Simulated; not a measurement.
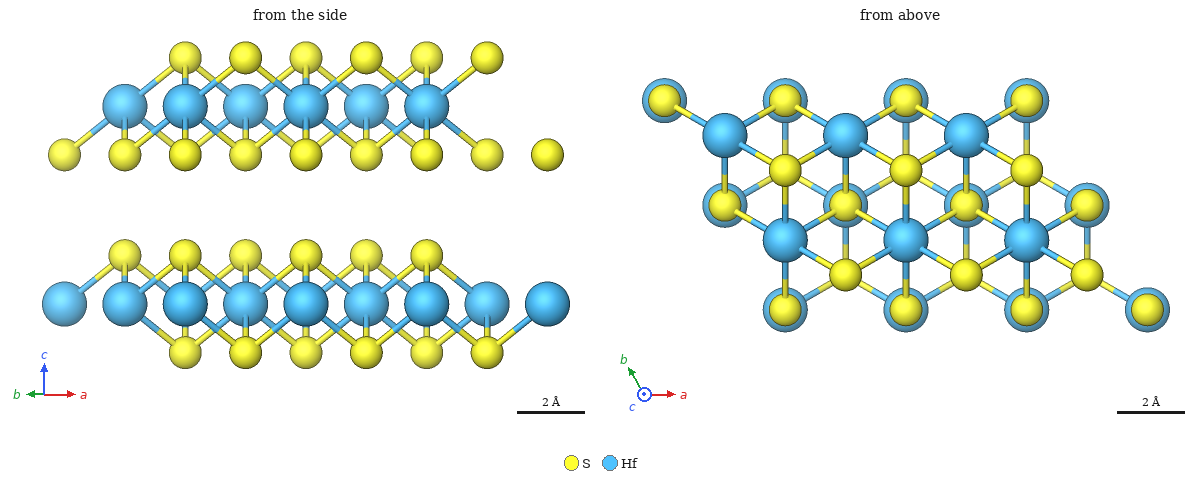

A ball-and-stick picture of a periodic slab, seen from the side and from above. The surface normal points up in side views; the vacuum is left out. 3×2 cells are drawn in the plane, with atoms at the edges repeated.

The cell holds 2 Hf, 4 S.

> What do the upper and lower surfaces expose?

The top face ends in S, the bottom face in S. The two faces are alike.

> What is the slab's thickness, atom centre to atom centre?

About 9 Å from the lowest to the highest atom.

> What layers make up the slab, from top to bottom?

Six planes: S / Hf / S / S / Hf / S.

Provenance: a structure based on an entry of the Materials Project, from which a slab or single sheet was cut. The atoms were relaxed in a fixed cell with the program, DFT PBE+D3(BJ), scalar-relativistic, plane waves, PAW.

The PBE+D3(BJ) relaxation behind this (6 atoms in its input) took 2.5 min of wall time on 2 threads of Arm Neoverse V2, with a peak memory of 0.92 GiB. The host was shared, and the program was a development build.
